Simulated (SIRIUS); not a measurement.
## A series of single points on SiC

System: SiC (2 atoms in the cell).
Method: Kohn-Sham DFT of a periodic cell, PBEsol, dojo-sr-pbesol-0.4.1-standard, no spin polarisation (SIRIUS 7.10.0).

The 7 runs differ only in the geometry, by an even scaling of the cell at fixed fractional positions. The structure derives from an entry of the Crystallography Open Database.

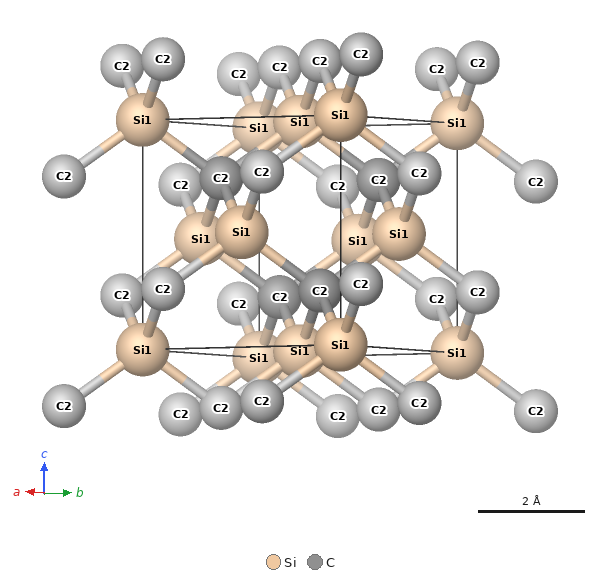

Figure 1. The structure of run 4 (ball-and-stick view of the cell 4 times as large as that of the calculation, set on its symmetry axes, seen at an oblique angle; neighbours outside the cell are drawn fainter; atoms are numbered from 1 in the order of the input). An atom can appear more than once, as a periodic image.

### Input of run 4
```
{
  "control": {
    "processing_unit": "cpu",
    "verbosity": 2,
    "num_bands_to_print": 10,
    "print_forces": true,
    "print_stress": true
  },
  "parameters": {
    "electronic_structure_method": "pseudopotential",
    "xc_functionals": ["XC_GGA_X_PBE_SOL", "XC_GGA_C_PBE_SOL"],
    "gk_cutoff": 9.1,
    "pw_cutoff": 18.2,
    "ngridk": [10, 10, 10],
    "shiftk": [0, 0, 0],
    "smearing": "fermi_dirac",
    "smearing_width": 0.0018374661,
    "num_bands": 10,
    "num_mag_dims": 0,
    "num_dft_iter": 100,
    "energy_tol": 1e-08,
    "density_tol": 1e-06
  },
  "iterative_solver": {
    "type": "davidson",
    "min_tolerance": 1e-09,
    "tolerance_scale": [0.1, 0.25]
  },
  "mixer": {
    "type": "anderson",
    "beta": 0.7,
    "max_history": 8
  },
  "settings": {
    "tol_ne": 1e-10,
    "pseudo_grid_cutoff": 6.5
  },
  "unit_cell": {
    "lattice_vectors": [
      [0.0, 0.707106781187, 0.707106781187],
      [0.707106781187, 0.0, 0.707106781187],
      [0.707106781187, 0.707106781187, 0.0]
    ],
    "lattice_vectors_scale": 5.8233258895,
    "atom_coordinate_units": "lattice",
    "atom_types": ["Si", "C"],
    "atom_files": {
      "C": "C.json",
      "Si": "Si.json"
    },
    "atoms": {
      "Si": [
        [0.0, 0.0, 0.0]
      ],
      "C": [
        [0.75, 0.75, 0.75]
      ]
    }
  }
}
```

Command:
```bash
upf_to_json C.upf
upf_to_json Si.upf
OMP_NUM_THREADS=1 sirius.scf --input=sirius.json --output=out.json --task=0
```

Lattice vectors (Å) and fractional positions of run 4:
```
   0.000000    2.179000    2.179000
   2.179000    0.000000    2.179000
   2.179000    2.179000    0.000000
Si  0.000000  0.000000  0.000000
C   0.750000  0.750000  0.750000
```

Run 3 has the same physical settings and fractional positions; its lattice vectors (Å) are:
```
   0.000000    2.164375    2.164375
   2.164375    0.000000    2.164375
   2.164375    2.164375    0.000000
```

### Results, with one run withheld

```csv
run,volume per atom (Å³),"free energy per atom, from the lowest run given (meV)",pressure (GPa),gap on the mesh (eV)
1,9.725,28.03,15.22,1.18
2,9.932,11.98,9.60,1.20
3,10.139,?,?,?
4,10.346,0.00,−0.13,1.24
5,10.553,2.85,−4.33,1.26
6,10.760,10.86,−8.13,1.27
7,10.967,23.57,−11.59,1.29
```

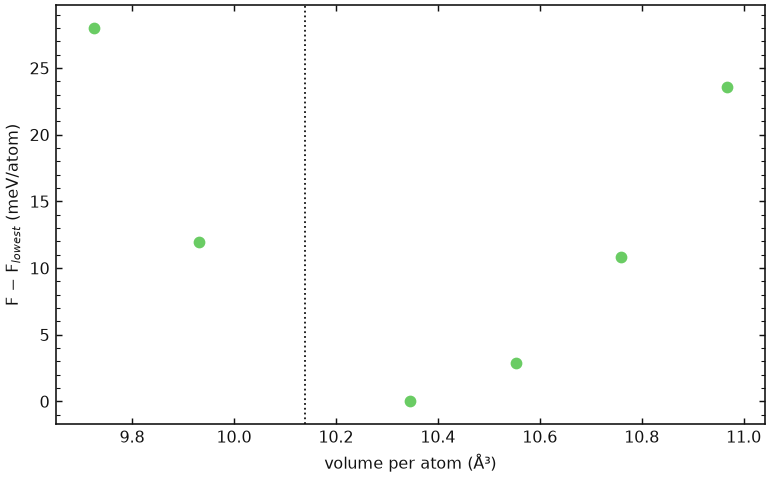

Figure 2. Free energy per atom of the runs given; the dotted line marks run 3.

Estimate the energy of run 3 from the others.

A cubic polynomial in V^(−2/3) (the Birch–Murnaghan form), fitted to the 6 runs given, misses them by under 0.01 meV per atom. With x = V^(−2/3) − 0.21036 Å⁻², it reads F = 0.033036 − 214.46 x + 3.6082e+05 x² − 1.2692e+05 x³ (meV per atom). At run 3 it gives 2.85 meV per atom, and the run itself gives 2.85. The slope of the fit gives a pressure −dF/dV of 4.56 GPa there, and the run prints 4.50 GPa. The two needn't agree exactly: the fit is approximate, and the printed stress carries an error of its own. The fit has its minimum at 10.343 Å³ per atom, where V d²F/dV² gives 220 GPa: the bulk modulus at this level, since symmetry fixes the shape and the positions. The gap on the mesh goes, without turning, from 1.18 eV in run 1 to 1.29 eV in run 7; run 3 has 1.22 eV. These are gaps of this functional on this mesh, which can miss the band edges; they aren't the measured gap.

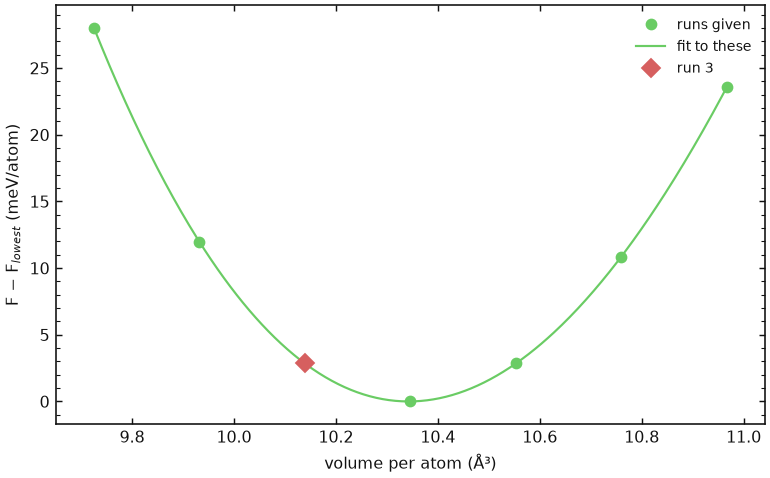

Figure 3. The fit and the withheld run.

### Some lines of the output (run 3)
```
[...]
[find] Total energy                   :     -10.25590714 (Ha),     -20.51181427 (Ry)
[find] Free energy (E-TS)             :     -10.25590714 (Ha),     -20.51181428 (Ry)
[find] band gap (eV)                  :       1.22234817
[find] Efermi                         :       0.37946817
[find] Total energy                   :     -10.25590715 (Ha),     -20.51181430 (Ry)
[find] Free energy (E-TS)             :     -10.25590715 (Ha),     -20.51181430 (Ry)
[find] band gap (eV)                  :       1.22232704
[find] Efermi                         :       0.37946936
[find] Free energy (E-TS)             :     -10.25590715 (Ha),     -20.51181431 (Ry)
[find] band gap (eV)                  :       1.22231278
[find] Efermi                         :       0.37946977
[find] band gap (eV)                  :       1.22229693
[find] Efermi                         :       0.37947006
[find] band gap (eV)                  :       1.22229927
```

Run times: 7 timed runs behind this (PBEsol single point; inputs of 2 atoms) took 19 to 24 s of wall time each (median 19 s), on one thread of Arm Neoverse V1. The hosts were shared, so the times are rough.
